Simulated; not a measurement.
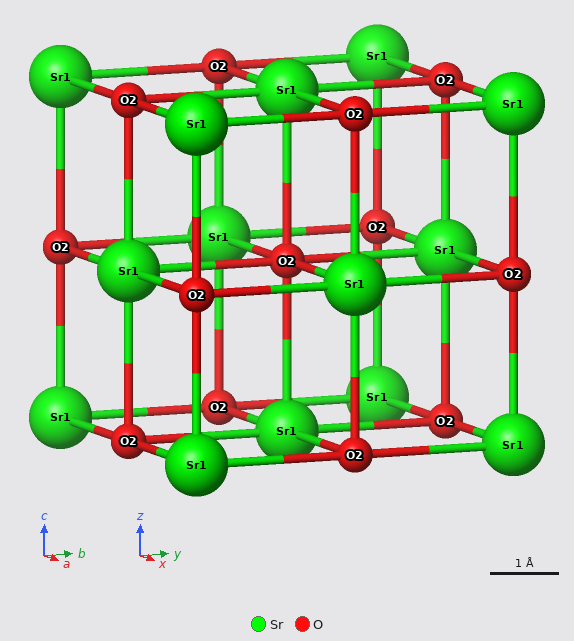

A scan of solid SrO (Fm-3m): the cell is strained equally along x and y and separately along z, with the atoms kept at their fractional coordinates. x, y and z are the Cartesian axes of the input. The picture shows the reference cell. Style: ball-and-stick. Shown: the conventional cell (4 times the calculation's cell), slightly off an axis. Lengths and directions refer to the drawn axes.

All numbers below come from an electronic-structure code, DFT r2SCAN, scalar-relativistic, plane waves, PAW. (plane-wave cutoff 500 eV; k-point mesh 8 × 8 × 8; occupations gaussian; smearing width 0.05 eV; no spin polarisation). Energies (free energies at the smearing named) are counted from the cell as listed in its source, which wasn't relaxed.

Input file:
```yaml
crystal:
  lattice:
    - [0.0, 2.5698, 2.5698]
    - [2.5698, 0.0, 2.5698]
    - [2.5698, 2.5698, 0.0]
  atoms:
    - { symbol: Sr, position: [0.0, 0.0, 0.0] }
    - { symbol: O, position: [0.5, 0.5, 0.5] }
basis:
  ecutwfc: 500
kpoints:
  mp_grid: { grid: [8, 8, 8] }
hamiltonian:
  xc: r2scan
scf:
  occupations: { method: gaussian, width: 0.05 }
output:
  forces: true
  stress: true
  eigenvalues: true
```

Run as
```bash
dft run input.yaml --threads 1 --pin off --max-ram 2560MiB --backend cpu --events-out ev --progress --plain --runs-dir out
```

**Predict the energy profile on a grid with rows −0.080, −0.040, 0.000, 0.040, 0.080 and columns −0.080, −0.040, 0.000, 0.040, 0.080 (strain along x and y; strain along z).**

Rows: strain along x and y; columns: strain along z; values in meV/atom.

```
        −0.080  −0.040  0.000  0.040  0.080
−0.080     427     308    248    225    225
−0.040     199     100     58     51     66
 0.000     103      24      0      9     38
 0.040      93      33     26     51     94
 0.080     136      94    104    144    201
```

In pairs of (strain along x and y; strain along z): the lowest computed point lies at (0.000, 0.000) (0 meV/atom), the highest at (−0.080, −0.080) (427 meV/atom). The valley is tilted: raising the in-plane strain is made harder by raising the strain along z. Over the ranges scanned the energy rises more along the first axis, the in-plane strain. The pressure runs from −12.6 GPa at (0.080, 0.080) to 44.0 GPa at (−0.080, −0.080).

Time and hardware: 25 of the runs behind this (r2SCAN single point; inputs of 2 atoms) took 1.6 to 5.2 s of wall time each (median 3.4 s), on one thread of Arm Neoverse V2. The hosts were shared, so the times are rough. The program was a development build.
